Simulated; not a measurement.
The structure in question:

```
CELL_PARAMETERS angstrom
6.13742 0.00000 0.00000
0.00000 6.13742 0.00000
0.00000 0.00000 6.13742
ATOMIC_POSITIONS crystal
Ba 0.00000 0.00000 0.00000
F 0.25000 0.75000 0.75000
F 0.25000 0.25000 0.75000
Ba 0.00000 0.50000 0.50000
F 0.25000 0.25000 0.25000
F 0.25000 0.75000 0.25000
Ba 0.50000 0.00000 0.50000
F 0.75000 0.75000 0.25000
F 0.75000 0.25000 0.25000
Ba 0.50000 0.50000 0.00000
F 0.75000 0.25000 0.75000
F 0.75000 0.75000 0.75000
```

Summarise the structure in words.

Answer. The solid is BaF2. It takes space group Fm-3m (No. 225) on a face-centred cubic lattice. The prototype is fluorite (CaF₂ type). In the cell are 4 Ba, 8 F, which makes 4 formula units. The polyhedra are BaF8 cubes; they share edges. Ba is linked to eight F in a cubic arrangement at 2.66 Å. The F atoms are each bonded to four Ba in a tetrahedral arrangement at 2.66 Å. The bonds build a three-dimensional framework.

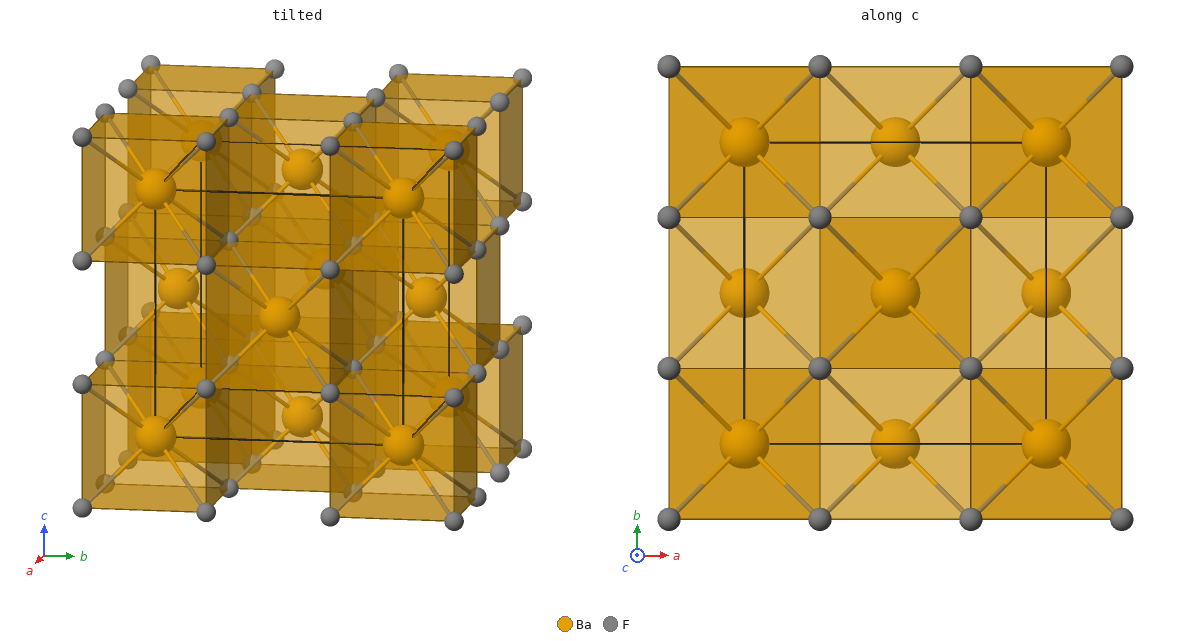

This polyhedral model is shown slightly off an axis and along the c axis. The conventional unit cell is outlined; an atom on or near a face, edge or corner is repeated at each equivalent position. Some atoms of the next cells are drawn as well. Colours: barium orange, fluorine grey.

The structure was taken from a structure as deposited in the Crystallography Open Database. Earlier steps of the study may have refined or changed the cell and positions. It was the input of a calculation with the program.

Timing: the PBEsol phonon run behind this needed 21 s of wall time on one thread of Arm Neoverse V1, with a peak memory of 0.48 GiB. Command: `dft run input.yaml --threads 1 --pin off --max-ram 4096MiB --backend cpu --events-out ev --progress --plain --runs-dir out`. The host was shared with other jobs. The program was a development build.
